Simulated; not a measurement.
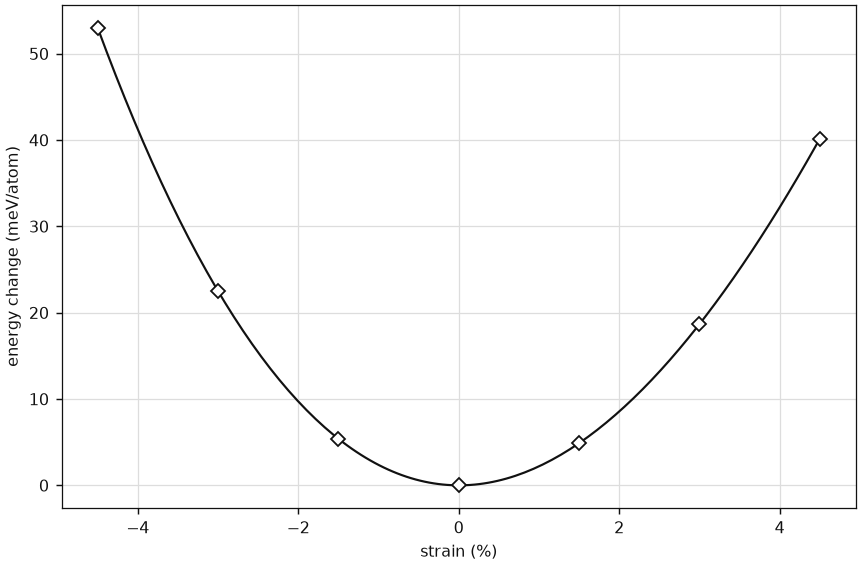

The picture above shows the energy change against strain for Si₂W, space group I4/mmm (No. 139).

The given structure:
```yaml
crystal:
  lattice:
    - [3.21129, 0.00000, 0.00000]
    - [0.00000, 3.21129, 0.00000]
    - [0.00000, 0.00000, 7.80462]
  atoms:
    - { symbol: Si, position: [0.00000, 0.00000, 0.33482] }
    - { symbol: Si, position: [0.50000, 0.50000, 0.16518] }
    - { symbol: Si, position: [0.50000, 0.50000, 0.83482] }
    - { symbol: Si, position: [0.00000, 0.00000, 0.66518] }
    - { symbol: W, position: [0.00000, 0.00000, 0.00000] }
    - { symbol: W, position: [0.50000, 0.50000, 0.50000] }
```

Calculation: energy, stress and cell of a relaxed crystal along a series of strains, atoms and what the cell freedom names relaxed within the symmetry; stress is positive in compression; plane waves with PAW datasets, Γ-centred k mesh; energies extrapolated to zero smearing. Level: r2SCAN, no spin polarisation.

| setting | value |
| --- | --- |
| wave cutoff | 500 eV |
| k mesh | 12×12×6 |
| occupations | Gaussian |
| smearing width | 0.1 eV |
| strain kind | uniaxial along c |
| cell freedom | lengths a and b free, angles held |

From this curve and the settings, what does the calculation give for the stress zz, volume change and c/a at the same points?

The stress zz falls from 29.64 GPa at strain −4.5 % to −20.10 GPa at 4.5 %, and changes sign near 0.0 %. The volume change rises from −2.91 % at strain −4.5 % to 2.95 % at 4.5 %. The c/a rises from 2.3019 at strain −4.5 % to 2.5588 at 4.5 %.

```tsv
strain (%)	stress zz (GPa)	volume change (%)	c/a
-4.5	29.64	-2.91	2.3019
-3.0	18.56	-1.94	2.3447
-1.5	8.73	-0.97	2.3876
0.0	0.01	0.00	2.4304
1.5	-7.67	0.98	2.4732
3.0	-14.34	1.96	2.5160
4.5	-20.10	2.95	2.5588
```

Wall times with 6 atoms in the input: r2SCAN single point, 14 s on one thread of Intel Xeon 6975P-C (Granite Rapids); r2SCAN cell relaxation (6 runs), 3.4 to 4.6 min each on one thread of Intel Xeon at 2.5 GHz (Skylake/Cascade Lake). Launch command: `dft run input.yaml --threads 1 --pin off --max-ram 2560MiB --backend cpu --events-out ev --progress --plain --runs-dir out`. The times give a sense of scale, and aren't a controlled comparison. The hosts were shared with other jobs. The program was a development build.
